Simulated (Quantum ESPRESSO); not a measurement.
# Electronic-structure run of BaTiO$_{3}$ (part 1 of 2)

The run: band-structure run of BaTiO$_{3}$ (P4mm, 5 atoms in the cell). Method and program: Kohn-Sham DFT of a periodic cell, PBE, PseudoDojo 0.5 SR PBE stringent, no spin polarisation (Quantum ESPRESSO 7.5).

The structure derives from an entry of the Crystallography Open Database.

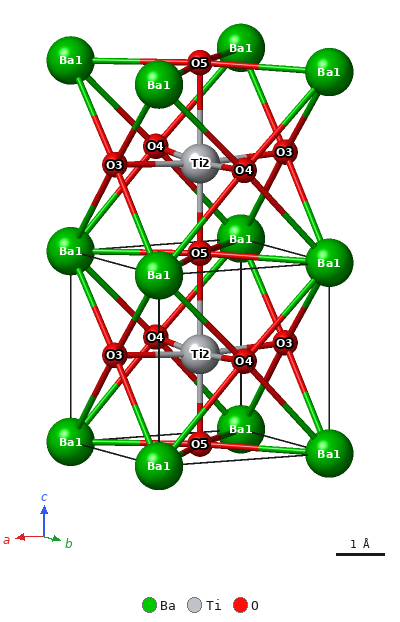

The input geometry (ball-and-stick view of the cell of the calculation, repeated 1 × 1 × 2, seen at an oblique angle; atoms are numbered from 1 in the order of the input). An atom can appear more than once, as a periodic image.

**Input file**
```
&CONTROL
  calculation = 'scf'
  prefix = 'pwscf'
  outdir = './tmp'
  pseudo_dir = './pseudo'
  tprnfor = .true.
  tstress = .true.
  disk_io = 'low'
/
&SYSTEM
  ibrav = 0
  nat = 5
  ntyp = 3
  ecutwfc = 92
  nbnd = 28
  occupations = 'smearing'
  smearing = 'fd'
  degauss = 0.00367493
/
&ELECTRONS
  conv_thr = 1d-09
  electron_maxstep = 120
  mixing_beta = 0.5
/
ATOMIC_SPECIES
Ba   137.3270 Ba.upf
Ti    47.8670 Ti.upf
O     15.9990 O.upf
CELL_PARAMETERS angstrom
   3.9998000000    0.0000000000    0.0000000000
   0.0000000000    3.9998000000    0.0000000000
   0.0000000000    0.0000000000    4.0180000000
ATOMIC_POSITIONS angstrom
Ba     0.0000000000    0.0000000000    0.0000000000
Ti     1.9999000000    1.9999000000    1.9688200000
O      0.0000000000    1.9999000000    2.0773060000
O      1.9999000000    0.0000000000    2.0773060000
O      1.9999000000    1.9999000000    0.0763420000
K_POINTS automatic
7 7 7 0 0 0
```

**File bands.in**
```
&CONTROL
  calculation = 'bands'
  prefix = 'pwscf'
  outdir = './tmp'
  pseudo_dir = './pseudo'
  disk_io = 'low'
  verbosity = 'high'
/
&SYSTEM
  ibrav = 0
  nat = 5
  ntyp = 3
  ecutwfc = 92
  nbnd = 28
  occupations = 'smearing'
  smearing = 'fd'
  degauss = 0.00367493
/
&ELECTRONS
  conv_thr = 1d-08
  electron_maxstep = 120
  mixing_beta = 0.5
  diago_full_acc = .true.
/
ATOMIC_SPECIES
Ba   137.3270 Ba.upf
Ti    47.8670 Ti.upf
O     15.9990 O.upf
CELL_PARAMETERS angstrom
   3.9998000000    0.0000000000    0.0000000000
   0.0000000000    3.9998000000    0.0000000000
   0.0000000000    0.0000000000    4.0180000000
ATOMIC_POSITIONS angstrom
Ba     0.0000000000    0.0000000000    0.0000000000
Ti     1.9999000000    1.9999000000    1.9688200000
O      0.0000000000    1.9999000000    2.0773060000
O      1.9999000000    0.0000000000    2.0773060000
O      1.9999000000    1.9999000000    0.0763420000
K_POINTS crystal
60
 0.0000000000  0.0000000000  0.0000000000 1
 0.0000000000  0.1000000000  0.0000000000 1
 0.0000000000  0.2000000000  0.0000000000 1
 0.0000000000  0.3000000000  0.0000000000 1
 0.0000000000  0.4000000000  0.0000000000 1
 0.0000000000  0.5000000000  0.0000000000 1
 0.1000000000  0.5000000000  0.0000000000 1
 0.2000000000  0.5000000000  0.0000000000 1
 0.3000000000  0.5000000000  0.0000000000 1
 0.4000000000  0.5000000000  0.0000000000 1
 0.5000000000  0.5000000000  0.0000000000 1
 0.4375000000  0.4375000000  0.0000000000 1
 0.3750000000  0.3750000000  0.0000000000 1
 0.3125000000  0.3125000000  0.0000000000 1
 0.2500000000  0.2500000000  0.0000000000 1
 0.1875000000  0.1875000000  0.0000000000 1
 0.1250000000  0.1250000000  0.0000000000 1
 0.0625000000  0.0625000000  0.0000000000 1
 0.0000000000  0.0000000000  0.0000000000 1
 0.0000000000  0.0000000000  0.0833333333 1
 0.0000000000  0.0000000000  0.1666666667 1
 0.0000000000  0.0000000000  0.2500000000 1
 0.0000000000  0.0000000000  0.3333333333 1
 0.0000000000  0.0000000000  0.4166666667 1
 0.0000000000  0.0000000000  0.5000000000 1
 0.0000000000  0.0833333333  0.5000000000 1
 0.0000000000  0.1666666667  0.5000000000 1
 0.0000000000  0.2500000000  0.5000000000 1
 0.0000000000  0.3333333333  0.5000000000 1
 0.0000000000  0.4166666667  0.5000000000 1
 0.0000000000  0.5000000000  0.5000000000 1
 0.0833333333  0.5000000000  0.5000000000 1
 0.1666666667  0.5000000000  0.5000000000 1
 0.2500000000  0.5000000000  0.5000000000 1
 0.3333333333  0.5000000000  0.5000000000 1
 0.4166666667  0.5000000000  0.5000000000 1
 0.5000000000  0.5000000000  0.5000000000 1
 0.4444444444  0.4444444444  0.5000000000 1
 0.3888888889  0.3888888889  0.5000000000 1
 0.3333333333  0.3333333333  0.5000000000 1
 0.2777777778  0.2777777778  0.5000000000 1
 0.2222222222  0.2222222222  0.5000000000 1
 0.1666666667  0.1666666667  0.5000000000 1
 0.1111111111  0.1111111111  0.5000000000 1
 0.0555555556  0.0555555556  0.5000000000 1
 0.0000000000  0.0000000000  0.5000000000 1
 0.0000000000  0.5000000000  0.0000000000 1
 0.0000000000  0.5000000000  0.0833333333 1
 0.0000000000  0.5000000000  0.1666666667 1
 0.0000000000  0.5000000000  0.2500000000 1
 0.0000000000  0.5000000000  0.3333333333 1
 0.0000000000  0.5000000000  0.4166666667 1
 0.0000000000  0.5000000000  0.5000000000 1
 0.5000000000  0.5000000000  0.0000000000 1
 0.5000000000  0.5000000000  0.0833333333 1
 0.5000000000  0.5000000000  0.1666666667 1
 0.5000000000  0.5000000000  0.2500000000 1
 0.5000000000  0.5000000000  0.3333333333 1
 0.5000000000  0.5000000000  0.4166666667 1
 0.5000000000  0.5000000000  0.5000000000 1
```

Hardware: 1 thread of AMD EPYC (Zen 3), 24 GiB of memory available, shared host.

Run as:
```bash
OMP_NUM_THREADS=1 pw.x -in pw.in > pw.out
OMP_NUM_THREADS=1 pw.x -in bands.in > bands.out
```

**What the program printed**
```
This program is part of the open-source Quantum ESPRESSO suite
     for quantum simulation of materials; please cite
         "P. Giannozzi et al., J. Phys.:Condens. Matter 21 395502 (2009);
         "P. Giannozzi et al., J. Phys.:Condens. Matter 29 465901 (2017);
         "P. Giannozzi et al., J. Chem. Phys. 152 154105 (2020);
          URL
     in publications or presentations arising from this work. More details at

     Message from routine setup:
     using ibrav=0 with symmetry is DISCOURAGED, use correct ibrav instead

     G-vector sticks info
     --------------------
     sticks:   dense  smooth     PW     G-vecs:    dense   smooth      PW
     Sum        1669    1669    481                51763    51763    7817

     Using Slab Decomposition

     bravais-lattice index     =            0
     lattice parameter (alat)  =       7.5585  a.u.
     unit-cell volume          =     433.7935 (a.u.)^3
     number of atoms/cell      =            5
     number of atomic types    =            3
     number of electrons       =        40.00
     number of Kohn-Sham states=           28
     kinetic-energy cutoff     =      92.0000  Ry
     charge density cutoff     =     368.0000  Ry
     scf convergence threshold =      1.0E-09
     mixing beta               =       0.5000
     number of iterations used =            8  plain     mixing
     Exchange-correlation= PBE
                           (   1   4   3   4   0   0   0)

     celldm(1)=   7.558527  celldm(2)=   0.000000  celldm(3)=   0.000000
     celldm(4)=   0.000000  celldm(5)=   0.000000  celldm(6)=   0.000000

     crystal axes: (cart. coord. in units of alat)
               a(1) = (   1.000000   0.000000   0.000000 )
               a(2) = (   0.000000   1.000000   0.000000 )
               a(3) = (   0.000000   0.000000   1.004550 )

     reciprocal axes: (cart. coord. in units 2 pi/alat)
               b(1) = (  1.000000  0.000000  0.000000 )
               b(2) = (  0.000000  1.000000  0.000000 )
               b(3) = (  0.000000  0.000000  0.995470 )

     PseudoPot. # 1 for Ba read from file:
     Ba.upf
     Pseudo is Norm-conserving + core correction, Zval = 10.0
     Generated using ONCVPSP code by D. R. Hamann
     Using radial grid of 1950 points,  8 beta functions with:
                l(1) =   0
                l(2) =   0
                l(3) =   1
                l(4) =   1
                l(5) =   2
                l(6) =   2
                l(7) =   3
                l(8) =   3

     PseudoPot. # 2 for Ti read from file:
     Ti.upf
     Pseudo is Norm-conserving + core correction, Zval = 12.0
     Generated using ONCVPSP code by D. R. Hamann
     Using radial grid of 1586 points,  6 beta functions with:
                l(1) =   0
                l(2) =   0
                l(3) =   1
                l(4) =   1
                l(5) =   2
                l(6) =   2

     PseudoPot. # 3 for O  read from file:
     O.upf
     Pseudo is Norm-conserving + core correction, Zval =  6.0
     Generated using ONCVPSP code by D. R. Hamann
     Using radial grid of  936 points,  5 beta functions with:
                l(1) =   0
                l(2) =   0
                l(3) =   1
                l(4) =   1
                l(5) =   2

     atomic species   valence    mass     pseudopotential
     Ba               10.00   137.32700     Ba( 1.00)
     Ti               12.00    47.86700     Ti( 1.00)
     O                 6.00    15.99900     O ( 1.00)

      8 Sym. Ops. (no inversion) found

   Cartesian axes

     site n.     atom                  positions (alat units)
         1        Ba     tau(   1) = (   0.0000000   0.0000000   0.0000000  )
         2        Ti     tau(   2) = (   0.5000000   0.5000000   0.4922296  )
         3        O      tau(   3) = (   0.0000000   0.5000000   0.5193525  )
         4        O      tau(   4) = (   0.5000000   0.0000000   0.5193525  )
         5        O      tau(   5) = (   0.5000000   0.5000000   0.0190865  )

     number of k points=    40  Fermi-Dirac smearing, width (Ry)=  0.0037
                       cart. coord. in units 2pi/alat
        k(    1) = (   0.0000000   0.0000000   0.0000000), wk =   0.0058309
        k(    2) = (   0.0000000   0.0000000   0.1422101), wk =   0.0116618
        k(    3) = (   0.0000000   0.0000000   0.2844201), wk =   0.0116618
        k(    4) = (   0.0000000   0.0000000   0.4266302), wk =   0.0116618
        k(    5) = (   0.0000000   0.1428571   0.0000000), wk =   0.0233236
        k(    6) = (   0.0000000   0.1428571   0.1422101), wk =   0.0466472
        k(    7) = (   0.0000000   0.1428571   0.2844201), wk =   0.0466472
        k(    8) = (   0.0000000   0.1428571   0.4266302), wk =   0.0466472
        k(    9) = (   0.0000000   0.2857143   0.0000000), wk =   0.0233236
        k(   10) = (   0.0000000   0.2857143   0.1422101), wk =   0.0466472
        k(   11) = (   0.0000000   0.2857143   0.2844201), wk =   0.0466472
        k(   12) = (   0.0000000   0.2857143   0.4266302), wk =   0.0466472
        k(   13) = (   0.0000000   0.4285714   0.0000000), wk =   0.0233236
        k(   14) = (   0.0000000   0.4285714   0.1422101), wk =   0.0466472
        k(   15) = (   0.0000000   0.4285714   0.2844201), wk =   0.0466472
        k(   16) = (   0.0000000   0.4285714   0.4266302), wk =   0.0466472
        k(   17) = (   0.1428571   0.1428571   0.0000000), wk =   0.0233236
        k(   18) = (   0.1428571   0.1428571   0.1422101), wk =   0.0466472
        k(   19) = (   0.1428571   0.1428571   0.2844201), wk =   0.0466472
        k(   20) = (   0.1428571   0.1428571   0.4266302), wk =   0.0466472
        k(   21) = (   0.1428571   0.2857143   0.0000000), wk =   0.0466472
        k(   22) = (   0.1428571   0.2857143   0.1422101), wk =   0.0932945
        k(   23) = (   0.1428571   0.2857143   0.2844201), wk =   0.0932945
        k(   24) = (   0.1428571   0.2857143   0.4266302), wk =   0.0932945
        k(   25) = (   0.1428571   0.4285714   0.0000000), wk =   0.0466472
        k(   26) = (   0.1428571   0.4285714   0.1422101), wk =   0.0932945
        k(   27) = (   0.1428571   0.4285714   0.2844201), wk =   0.0932945
        k(   28) = (   0.1428571   0.4285714   0.4266302), wk =   0.0932945
        k(   29) = (   0.2857143   0.2857143   0.0000000), wk =   0.0233236
        k(   30) = (   0.2857143   0.2857143   0.1422101), wk =   0.0466472
        k(   31) = (   0.2857143   0.2857143   0.2844201), wk =   0.0466472
        k(   32) = (   0.2857143   0.2857143   0.4266302), wk =   0.0466472
        k(   33) = (   0.2857143   0.4285714   0.0000000), wk =   0.0466472
        k(   34) = (   0.2857143   0.4285714   0.1422101), wk =   0.0932945
        k(   35) = (   0.2857143   0.4285714   0.2844201), wk =   0.0932945
        k(   36) = (   0.2857143   0.4285714   0.4266302), wk =   0.0932945
        k(   37) = (   0.4285714   0.4285714   0.0000000), wk =   0.0233236
        k(   38) = (   0.4285714   0.4285714   0.1422101), wk =   0.0466472
        k(   39) = (   0.4285714   0.4285714   0.2844201), wk =   0.0466472
        k(   40) = (   0.4285714   0.4285714   0.4266302), wk =   0.0466472

     Dense  grid:    51763 G-vectors     FFT dimensions: (  48,  48,  48)

     Initial potential from superposition of free atoms

     starting charge      39.9818, renormalised to      40.0000
     Starting wfcs are   27 randomized atomic wfcs +    1 random wfcs

     Self-consistent Calculation

     iteration #  1     ecut=    92.00 Ry     beta= 0.50
     Davidson diagonalization with overlap
     ethr =  1.00E-02,  avg # of iterations =  5.5

     total energy              =    -274.08520726 Ry
     estimated scf accuracy    <       1.88276740 Ry

     iteration #  2     ecut=    92.00 Ry     beta= 0.50
     Davidson diagonalization with overlap
     ethr =  4.71E-03,  avg # of iterations =  2.1

     total energy              =    -273.41609533 Ry
     estimated scf accuracy    <       7.57761770 Ry

     iteration #  3     ecut=    92.00 Ry     beta= 0.50
     Davidson diagonalization with overlap
     ethr =  4.71E-03,  avg # of iterations =  2.0

     total energy              =    -274.88232077 Ry
     estimated scf accuracy    <       0.37237589 Ry

     iteration #  4     ecut=    92.00 Ry     beta= 0.50
     Davidson diagonalization with overlap
     ethr =  9.31E-04,  avg # of iterations =  1.3

     total energy              =    -274.81734195 Ry
     estimated scf accuracy    <       0.16987925 Ry

     iteration #  5     ecut=    92.00 Ry     beta= 0.50
     Davidson diagonalization with overlap
     ethr =  4.25E-04,  avg # of iterations =  2.5

     total energy              =    -274.85686366 Ry
     estimated scf accuracy    <       0.01523561 Ry

     iteration #  6     ecut=    92.00 Ry     beta= 0.50
     Davidson diagonalization with overlap
     ethr =  3.81E-05,  avg # of iterations =  6.9

     total energy              =    -274.85771285 Ry
     estimated scf accuracy    <       0.00229257 Ry

     iteration #  7     ecut=    92.00 Ry     beta= 0.50
     Davidson diagonalization with overlap
     c_bands:  1 eigenvalues not converged
     ethr =  5.73E-06,  avg # of iterations =  6.2

     total energy              =    -274.85844358 Ry
     estimated scf accuracy    <       0.00009939 Ry

     iteration #  8     ecut=    92.00 Ry     beta= 0.50
     Davidson diagonalization with overlap
     c_bands:  1 eigenvalues not converged
     ethr =  2.48E-07,  avg # of iterations =  5.3

     total energy              =    -274.85848199 Ry
     estimated scf accuracy    <       0.00003884 Ry

     iteration #  9     ecut=    92.00 Ry     beta= 0.50
     Davidson diagonalization with overlap
     ethr =  9.71E-08,  avg # of iterations =  1.4

     total energy              =    -274.85848158 Ry
     estimated scf accuracy    <       0.00000860 Ry

     iteration # 10     ecut=    92.00 Ry     beta= 0.50
     Davidson diagonalization with overlap
     ethr =  2.15E-08,  avg # of iterations =  2.6

     total energy              =    -274.85848318 Ry
     estimated scf accuracy    <       0.00000002 Ry

     iteration # 11     ecut=    92.00 Ry     beta= 0.50
     Davidson diagonalization with overlap
     ethr =  4.68E-11,  avg # of iterations =  7.1

     total energy              =    -274.85848337 Ry
     estimated scf accuracy    <          6.0E-09 Ry

     iteration # 12     ecut=    92.00 Ry     beta= 0.50
     Davidson diagonalization with overlap
     ethr =  1.50E-11,  avg # of iterations =  1.2

     total energy              =    -274.85848337 Ry
     estimated scf accuracy    <          5.2E-09 Ry

     iteration # 13     ecut=    92.00 Ry     beta= 0.50
     Davidson diagonalization with overlap
     ethr =  1.31E-11,  avg # of iterations =  2.0

     End of self-consistent calculation

          k = 0.0000 0.0000 0.0000 (  6483 PWs)   bands (ev):

   -46.1758 -22.4384 -22.4085 -22.4085 -14.3513  -6.4863  -5.8427  -5.7853
     0.4691   0.4691   0.4708   8.0390   8.0514   8.0514   9.1087   9.1087
     9.1978  10.0754  10.0896  10.0896  12.1977  12.4080  12.4080  14.4098
    14.5048  15.4635  15.5293  17.7415

          k = 0.0000 0.0000 0.1422 (  6491 PWs)   bands (ev):

   -46.1756 -22.4479 -22.4081 -22.4081 -14.3299  -6.4904  -5.8352  -5.7793
     0.4986   0.4986   0.5519   7.7018   7.9947   7.9947   8.9073   8.9073
     9.0383   9.6482  10.0005  10.0005  12.2212  12.7419  12.7419  14.4091
    14.9991  15.8182  15.8968  18.2250

          k = 0.0000 0.0000 0.2844 (  6487 PWs)   bands (ev):

   -46.1752 -22.4691 -22.4073 -22.4073 -14.2809  -6.5683  -5.7658  -5.7363
     0.5669   0.5669   0.7318   6.9697   7.8174   7.8174   8.5972   8.5972
     8.7185   8.9467   9.8207   9.8207  12.2751  13.4033  13.4033  14.4092
    15.8327  16.6337  16.8316  19.4771

          k = 0.0000 0.0000 0.4266 (  6480 PWs)   bands (ev):

   -46.1749 -22.4861 -22.4066 -22.4066 -14.2409  -6.6712  -5.7548  -5.6031
     0.6237   0.6237   0.8743   6.4104   7.6301   7.6301   8.4463   8.4463
     8.4912   8.5116   9.6931   9.6931  12.3197  13.8885  13.8885  14.4100
    16.3553  17.3475  17.8172  18.6602

          k = 0.0000 0.1429 0.0000 (  6475 PWs)   bands (ev):
```

The PBE band structure behind this (5 atoms in its input) took 4.9 min of wall time on one thread of AMD EPYC 7B13 (Zen 3). The machine was shared, so the time is rough.
